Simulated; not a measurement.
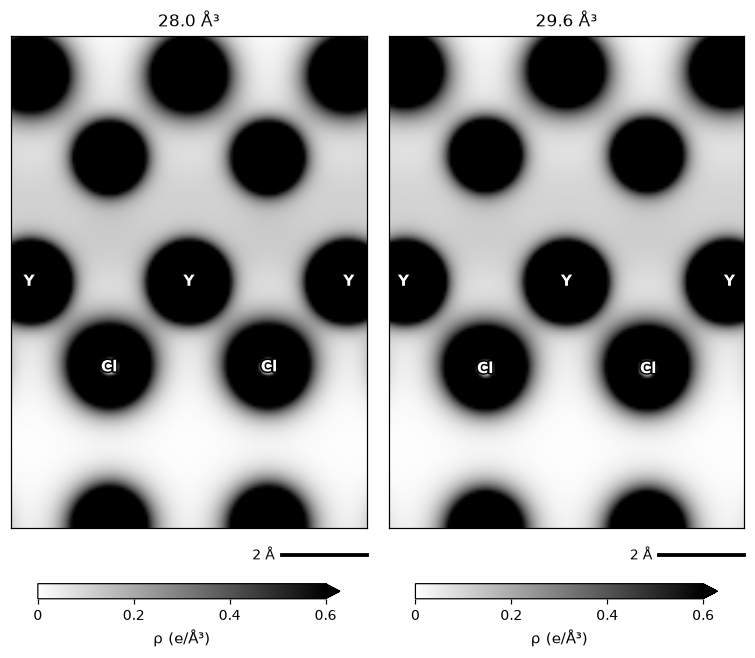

YCl. The valence charge density (pseudo) of cells scaled evenly to different volumes (given per atom above each panel), on the (111) plane of each (indices in the axes of the cell below), at one length scale and on one colour scale.

All numbers below come from Kohn-Sham DFT of a periodic cell, r2SCAN, built-in PAW.

In a PAW calculation such maps are meaningful between the atoms, not at the nuclei.

The largest cell:

```
CELL_PARAMETERS angstrom
3.82589 0.00000 0.00000
-1.91295 1.10444 9.35495
1.91295 -3.31332 0.00000
ATOMIC_POSITIONS crystal
Y 0.78317 0.34951 0.78317
Y 0.21683 0.65049 0.21683
Cl 0.61170 0.83510 0.61170
Cl 0.38830 0.16490 0.38830
```

| volume (Å³/atom) | Y–Cl contact in the plane (Å) | ρ at its midpoint (e/Å³) | pressure (GPa) | 
| --- | --- | --- | --- |
| 27.97 | 2.750 | 0.253 | 1.6 | 
| 28.53 | 2.768 | ? | ? | 
| 29.65 | 2.804 | 0.229 | −1.3 | 

### What values belong in the row with question marks?

Over the known rows ln ρ falls by 1.85 per Å of Y–Cl distance (the line through the two), which gives 0.245 e/Å³ at 2.768 Å; the calculation gives 0.245 e/Å³. For the pressure, a straight line in volume between the neighbouring rows gives 0.6 GPa; the calculation gives 0.5.

Cost: 3 timed runs behind this (r2SCAN single point; inputs of 4 atoms) needed 18 to 19 s of wall time each, on 2 threads of Arm Neoverse V1. Launch command: `dft run input.yaml --threads 2 --pin off --max-ram 5632MiB --backend cpu --events-out ev --progress --plain --runs-dir out`. The hosts were shared, so the times are rough. The program was a development build.
